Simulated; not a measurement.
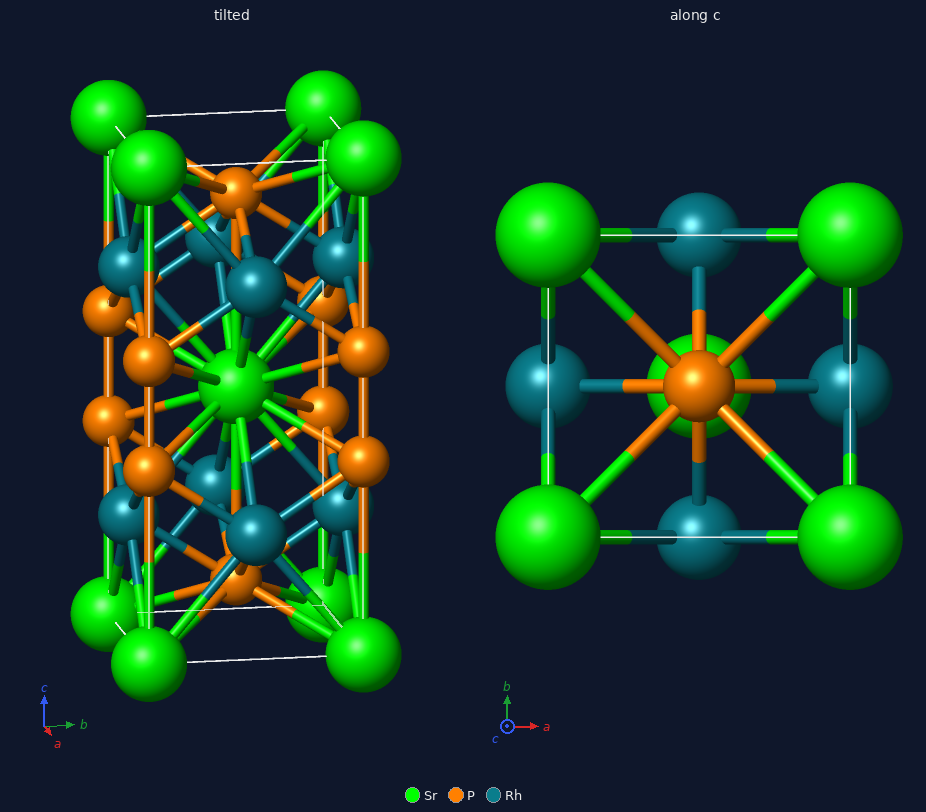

This ball-and-stick model is shown slightly off an axis and along the c axis. The conventional unit cell is outlined; an atom on or near a face, edge or corner is repeated at each equivalent position.

The cell is given by a = 4.172 Å, b = 4.172 Å, c = 9.749 Å, α = 90.00°, β = 90.00°, γ = 90.00°.

Bonds are drawn for P–P up to 2.48 Å, P–Rh up to 3.14 Å, P–Sr up to 3.93 Å, Rh–Sr up to 3.61 Å (cut-off distances).

### Count the atoms and give the formula.

SrP₂Rh₂. The cell holds 2 Sr, 4 P, 4 Rh, counting shared atoms by their share.

### What space-group symmetry does the structure have?

I4/mmm (No. 139), with Sr on 2a, P on 4e and Rh on 4d.

### What does the coordination shell of Sr look like?

Ten P and eight Rh (about 3.1 to 3.8 Å to P, 3.2 Å to Rh). Some metal-metal contacts may not be counted.

Provenance: a structure listed in the Materials Project, with elements exchanged, so it need not be a known form of the compound. The cell was then strained or its atoms displaced on purpose. A calculation with the program used it as input.

At this level of theory the cell isn't at rest (stretched, at -8 GPa and forces up to 1.9 eV/Å), so its distances can differ from those at equilibrium, the more so the softer the solid.

Time and hardware: the PBEsol single point behind this (5 atoms in its input) took 23 s of wall time on one thread (processor not recorded). The program was a development build.
